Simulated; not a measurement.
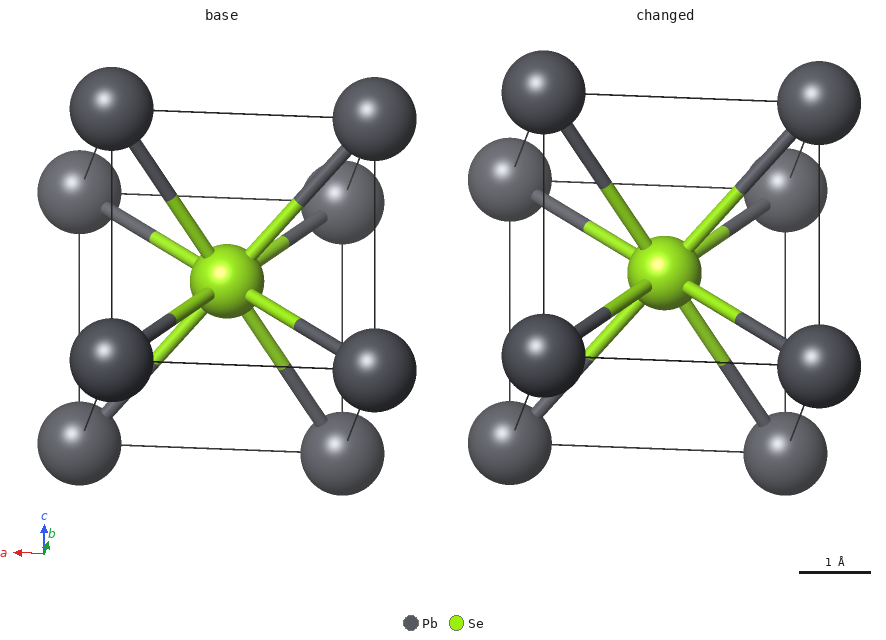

Left: a symmetric starting cell of PbSe. Right: the same structure after one change, at the same scale. A ball-and-stick model of the cell of the calculation, seen from a free direction.

Theory: DFT PBE, scalar-relativistic, plane waves, PAW. (plane-wave cutoff 420 eV; k-point mesh 12 × 12 × 12; occupations gaussian; smearing width 0.1 eV; no spin polarisation)

Q: What distinguishes the right structure from the left one?

A: All lengths are scaled by +4.8 % (volume +15.0 %), the atoms keeping their fractional coordinates. No relaxation follows. The starting cell wasn't computed here and needn't be at equilibrium, so the pressure needn't be due to the change alone.

Q: And its effect?

A: Near-neighbour distances before and after: Pb–Se 3.277 → 3.434 Å. The space group stays Pm-3m (No. 221). The pressure is −5.1 GPa (not all of it need come from the change, since the unchanged cell can be under pressure at this level too). All forces vanish by symmetry.

The PBE single point behind this (2 atoms in its input) took 10 s of wall time on one thread (processor not recorded). Command: `dft run input.yaml --threads 1 --pin off --max-ram 1331MiB --backend cpu --events-out ev --progress --plain --runs-dir out`. The program was a development build.
